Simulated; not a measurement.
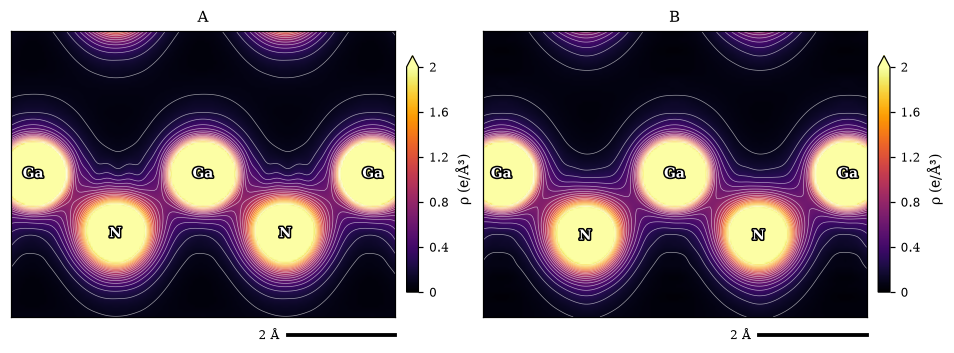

GaN. The valence electron density of two cells that differ in size and shape, on the (010) plane of each (indices in the axes of the calculation cell), at one length scale and on one colour scale: B has 12.0 Å³ an atom and A 11.1.

Theory: DFT PBEsol, scalar-relativistic, plane waves, PAW.

Core electrons are frozen (PAW), and the valence fields are smoothed inside the atomic spheres.

### What changes from the larger cell to the smaller?

From the larger cell to the smaller, the shortest Ga–N contact goes from 1.95 to 1.89 Å, and the density at its midpoint from 0.74 to 0.82 e/Å³; the pressure goes from −8 to 6 GPa; the Kohn–Sham gap goes from 1.3 eV to 1.8 eV.

PAW datasets: the set soft_1.

Timing: of two timed runs behind this (PBEsol single point; inputs of 4 atoms), the shorter took 25 s of wall time and the longer 27 s, on one thread of Arm Neoverse N1. The hosts were shared, so the times are rough. The program was a development build.
